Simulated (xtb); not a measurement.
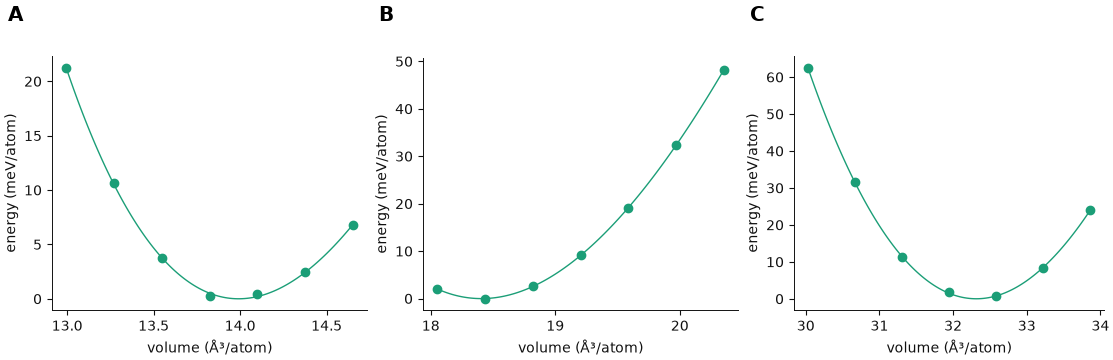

Each panel shows the energy against volume for one of these solids: CeTe, Fm-3m (No. 225); FeAs, Pnma (No. 62); NbGeSb, P4/nmm (No. 129).

How it was computed, with xtb 6.7.1: interatomic potential or force field; energies at scaled volumes of the given cell, shape and fractions fixed, counted from the fit's minimum, third-order Birch-Murnaghan fit.

Question: Match the panels to the solids.

Answer: A is FeAs (energy from 0.26 meV/atom to 21.20 meV/atom, V0 13.99 Å³/atom, B0 79.1 GPa); B is NbGeSb (energy from −0.07 meV/atom to 48.27 meV/atom, V0 18.41 Å³/atom, B0 92.1 GPa); C is CeTe (energy from 0.73 meV/atom to 62.55 meV/atom, V0 32.31 Å³/atom, B0 111 GPa).

For CeTe, limits of the calculation: periodic GFN-FF energy per atom depends on the supercell.

For FeAs, limits of the calculation: periodic GFN-FF energy per atom depends on the supercell; the atomic fractions, and in a volume scan the shape, are frozen while scaling, which makes layered, chain and framework solids too stiff.

For NbGeSb, limits of the calculation: periodic GFN-FF energy per atom depends on the supercell; the atomic fractions, and in a volume scan the shape, are frozen while scaling, which makes layered, chain and framework solids too stiff.

Cost: 3 timed runs behind this took 0.52 to 1.5 s of wall time each, on one thread of various Arm Neoverse and Intel Xeon processors. Launch command of the longest: `xtb POSCAR --gfnff --grad`. The hosts were shared with other jobs.
